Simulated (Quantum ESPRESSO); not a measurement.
## Energy of TiSe along an even scaling of the cell

System: TiSe (4 atoms in the cell).
Method: Kohn-Sham DFT of a periodic cell, PBE, SSSP 1.3 efficiency PBE, no spin polarisation (Quantum ESPRESSO 7.5).

The 7 runs differ only in the geometry, by an even scaling of the cell at fixed fractional positions. The structure derives from a Materials Project entry.

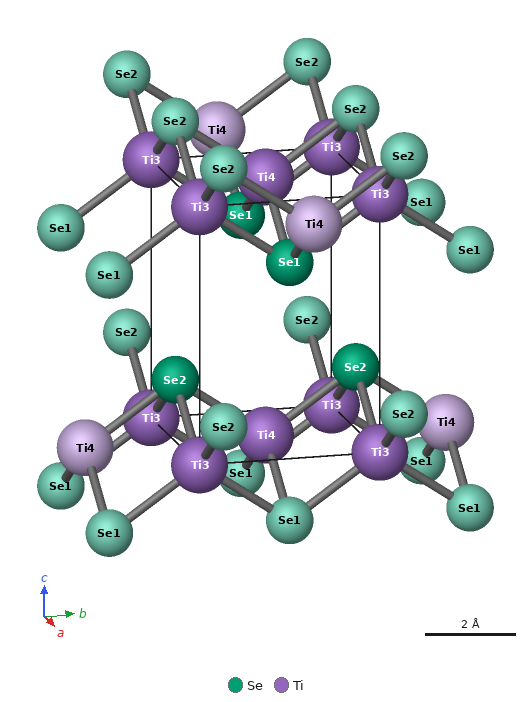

Figure 1. The structure of run 4 (ball-and-stick view of the cell of the calculation, seen slightly off an axis; neighbours outside the cell are drawn fainter; atoms are numbered from 1 in the order of the input). An atom can appear more than once, as a periodic image.

## Input of run 4
```
&CONTROL
  calculation = 'scf'
  prefix = 'pwscf'
  outdir = './tmp'
  pseudo_dir = './pseudo'
  tprnfor = .true.
  tstress = .true.
  disk_io = 'nowf'
/
&SYSTEM
  ibrav = 0
  nat = 4
  ntyp = 2
  ecutwfc = 55
  ecutrho = 440
  nbnd = 26
  occupations = 'smearing'
  smearing = 'fd'
  degauss = 0.00367493
/
&ELECTRONS
  conv_thr = 8d-10
  electron_maxstep = 120
  mixing_beta = 0.5
/
ATOMIC_SPECIES
Se    78.9710 Se_pbe_v1.uspp.F.UPF
Ti    47.8670 ti_pbe_v1.4.uspp.F.UPF
CELL_PARAMETERS angstrom
   4.1783570000    0.0000000000    0.0000000000
   0.0000000000    4.1783570000    0.0000000000
   0.0000000000    0.0000000000    5.9844230000
ATOMIC_POSITIONS crystal
Se     0.0000000000    0.5000000000    0.7605560000
Se     0.5000000000    0.0000000000    0.2394440000
Ti     0.0000000000    0.0000000000    0.0000000000
Ti     0.5000000000    0.5000000000    0.0000000000
K_POINTS automatic
7 7 5 0 0 0
```

Command:
```bash
OMP_NUM_THREADS=1 pw.x -in pw.in > pw.out
```

Run 5 differs from it as follows:
```diff
-   4.1783570000    0.0000000000    0.0000000000
-   0.0000000000    4.1783570000    0.0000000000
-   0.0000000000    0.0000000000    5.9844230000
+   4.2060290448    0.0000000000    0.0000000000
+   0.0000000000    4.2060290448    0.0000000000
+   0.0000000000    0.0000000000    6.0240560954
```

## Results, with one run withheld

```csv
run,volume per atom (Å³),"free energy per atom, from the lowest run given (meV)",pressure (GPa)
1,24.553,20.87,4.64
2,25.075,8.63,2.87
3,25.598,1.86,1.28
4,26.120,0.00,−0.14
5,26.642,?,?
6,27.165,9.07,−2.58
7,27.687,19.16,−3.61
```

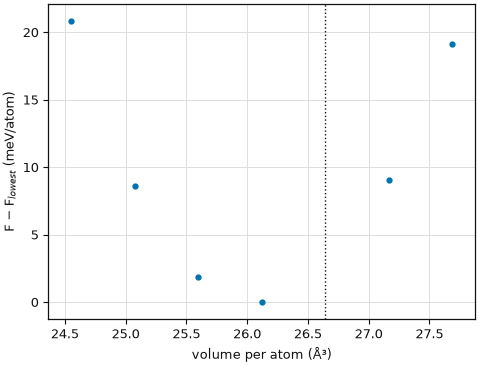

Figure 2. Free energy per atom of the runs given; the dotted line marks run 5.

Fit the runs given and predict run 5.

A cubic polynomial in V^(−2/3) (the Birch–Murnaghan form), fitted to the 6 runs given, misses them by at most 0.01 meV per atom. With x = V^(−2/3) − 0.11396 Å⁻², it reads F = 0.024788 + 428.95 x + 9.6578e+05 x² + 1.3356e+06 x³ (meV per atom). At run 5 it gives 2.55 meV per atom, and the run itself gives 2.55. The slope of the fit gives a pressure −dF/dV of −1.41 GPa there, and the run prints −1.42 GPa. The fit has its minimum at 26.070 Å³ per atom, where V d²F/dV² gives 68.2 GPa. Cell shape and fractional positions are held, so this is the stiffness under even scaling; the relaxed bulk modulus wasn't computed and can be far lower in a crystal of layers, chains or molecules like this one.

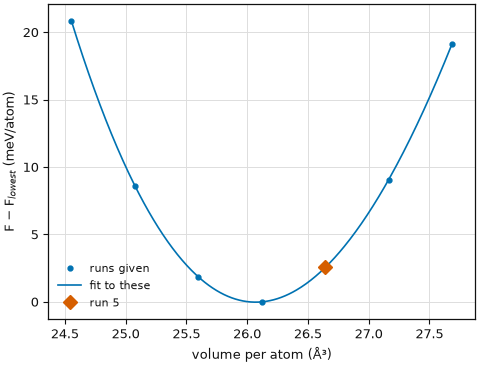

Figure 3. The fit and the withheld run.

## Some lines of the output (run 5)
```
[...]
     total energy              =    -325.87026706 Ry
     total energy              =    -325.94422482 Ry
     total energy              =    -325.94745820 Ry
     total energy              =    -325.95228073 Ry
     total energy              =    -325.95240925 Ry
     total energy              =    -325.95250077 Ry
     total energy              =    -325.95251085 Ry
     total energy              =    -325.95251135 Ry
     total energy              =    -325.95251142 Ry
     the Fermi energy is     6.6822 ev
!    total energy              =    -325.95251142 Ry
     The total energy is F=E-TS. E is the sum of the following terms:
     Computing stress (Cartesian axis) and pressure
          total   stress  (Ry/bohr**3)                   (kbar)     P=      -14.24
```

Notes on the run: negative rho.

Timing: 7 timed runs behind this (PBE single point; inputs of 4 atoms) took 60 to 65 s of wall time each (median 61 s), on one thread of Intel Xeon 6975P-C (Granite Rapids). The hosts were shared, so the times are rough.
